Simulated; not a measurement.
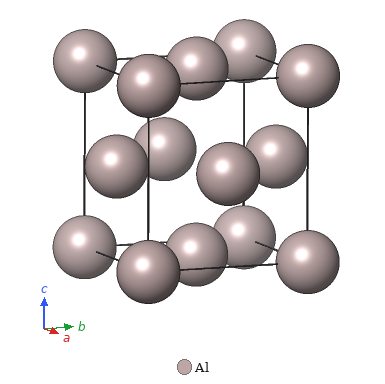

A spheres-only picture of a crystal structure, seen slightly off an axis. The lines enclose the drawn cell (a repeat of the simulation cell); boundary atoms appear with their images.

Al, a = 3.82 Å, b = 3.82 Å, c = 4.20 Å, α = 90.00°, β = 89.69°, γ = 90.00°.

The calculation used an electronic-structure code, DFT LDA, scalar-relativistic, plane waves, PAW, with 420 eV cutoff, k-points about 0.25 Å⁻¹ apart, Gaussian smearing of 0.1 eV, no spin polarisation.

What is the band gap, if any?

Answer. No gap: in this calculation bands cross the Fermi level.

What is the pressure at this volume?

Answer. The computed pressure is 3.7 GPa (compressed: it would expand). The stress isn't hydrostatic: its largest component is 5.7 GPa in size.

The structure comes from a structure based on an entry of the Materials Project. The cell was then strained or its atoms displaced on purpose. It was run through an electronic-structure code as a DFT input.

Cost: the LDA single point behind this (2 atoms in its input) needed 2.5 s of wall time on 4 threads of Intel Xeon Platinum 8259CL (Skylake/Cascade Lake), with a peak memory of 0.42 GiB. The host was shared, so the time is rough. The program was a development build.
